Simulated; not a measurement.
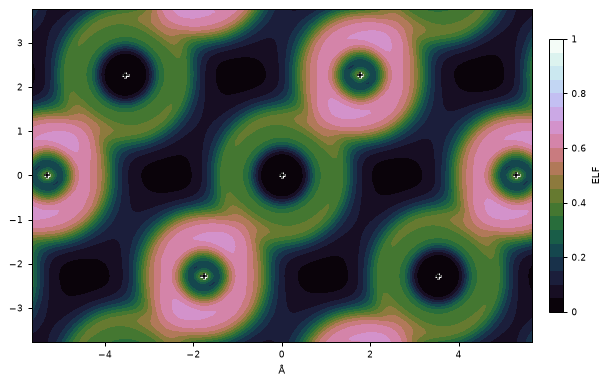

The electron localisation function on a plane through atoms (crosses mark nuclei in the plane).

Method: Kohn-Sham DFT of a periodic cell, PBE, built-in PAW.

Candidates:
A. SbAs, a = 3.94 Å, b = 3.94 Å, c = 10.62 Å, α = 90.00°, β = 90.00°, γ = 120.00°. Space group R-3m; computed pressure about 3 GPa in this cell.
B. TiS2, a = 3.41 Å, b = 3.41 Å, c = 5.70 Å, α = 90.00°, β = 90.00°, γ = 120.00°. Space group P-3m1.
C. Li, a = 4.37 Å, b = 4.37 Å, c = 4.37 Å, α = 90.00°, β = 90.00°, γ = 90.00°. Space group Fm-3m.

Q: Which candidate gave the map?

A: Candidate A: SbAs on the (110) plane of the conventional cell, which holds Sb and As. Sb–As (2.88 Å): the ELF is about 0.55 at the midpoint.

Timing: 3 timed runs behind this (PBE single point) needed 0.62 to 4.1 s of wall time each, on one thread of Intel Xeon at 2.3 GHz. The hosts were shared, so the times are rough. The program was a development build.
